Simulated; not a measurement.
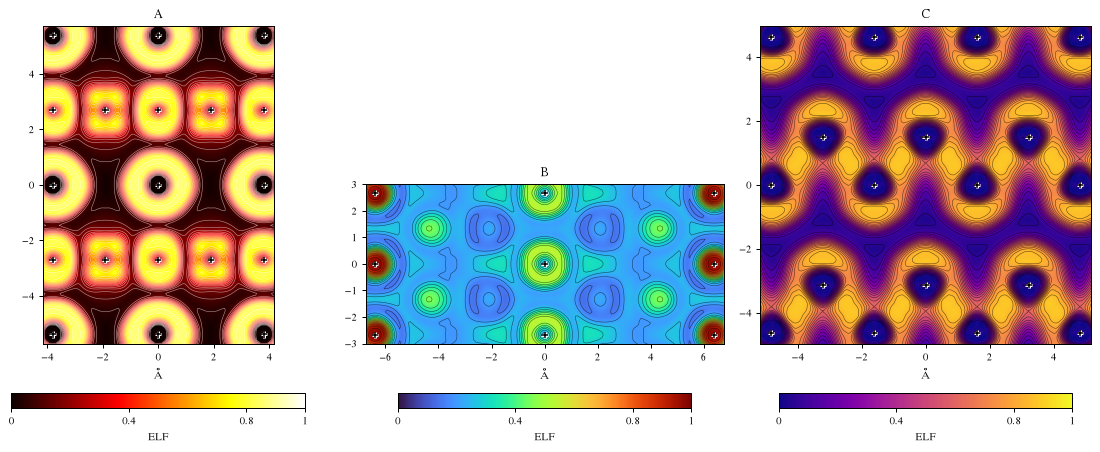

The ELF of 3 systems, each on a plane through atoms (crosses mark nuclei in the plane).

Computed with Kohn-Sham DFT of a periodic cell, PBEsol, built-in PAW.

System 1: P, the (010) plane of the conventional cell. Space group Pmna; a cell that goes back to a database of computed crystals (as listed there, or changed since), not necessarily the ambient phase.

System 2: BaRuO₃, the (11̄0) plane of the conventional cell. Space group Pm-3m; a cell that goes back to a database of computed crystals (as listed there, or changed since), not necessarily the ambient phase; computed pressure about 30 GPa in this cell.

```xyz
5
Lattice="3.8125 0.0000 0.0000 0.0000 3.8125 0.0000 0.0000 0.0000 3.8125" Properties=species:S:1:pos:R:3 pbc="T T T"
Ba    0.0000    0.0000    0.0000
Ru    1.9062    1.9062    1.9062
O     0.0000    1.9062    1.9062
O     1.9062    0.0000    1.9062
O     1.9062    1.9062    0.0000
```

System 3: CoPd, the (11̄0) plane of the conventional cell. Space group R-3m; a cell that goes back to a database of computed crystals (as listed there, or changed since), not necessarily the ambient phase; computed pressure about −7 GPa in this cell; spin-polarised.

```
Pd Co
1.0
     2.67380    0.00000    0.00000
    -1.33690    2.31558    0.00000
     0.00000    0.00000   12.79530
Pd Co
3 3
Direct
  0.33333 0.66667 0.16667
  0.00000 0.00000 0.50000
  0.66667 0.33333 0.83333
  0.00000 0.00000 0.00000
  0.66667 0.33333 0.33333
  0.33333 0.66667 0.66667
```

Question: Match each panel to its system.

Answer: Panel A is system 2, BaRuO₃: the plane holds Ba, Ru and O. Ru–O (1.91 Å): the ELF peaks at about 0.80 in the valence shell of O, 0.6 Å from its nucleus, and is about 0.15 at the midpoint (no localised pair shows between them). Panel B is system 3, CoPd: the plane holds Pd and Co. Pd–Pd (2.67 Å): the ELF is about 0.20 at the midpoint; no shared electron pair shows on this line. Panel C is system 1, P: the plane holds P. P–P (2.20 Å): the ELF peaks at about 0.90 between the atoms; a covalent bond.

Wall-clock times: PBEsol single point (2 atoms), 16 s on one thread of Intel Xeon at 2.3 GHz; PBEsol cell relaxation (5 atoms), 32 s on one thread of Intel Xeon at 2.3 GHz; PBEsol relaxation (4 atoms), 64 s on 2 threads of Intel Xeon at 2.5 GHz (Skylake/Cascade Lake). Launch command of the longest: `dft run input.yaml --threads 2 --pin off --max-ram 5632MiB --backend cpu --events-out ev --progress --plain --runs-dir out`. The times give a sense of scale, and aren't a controlled comparison. The hosts were shared with other jobs. The program was a development build.
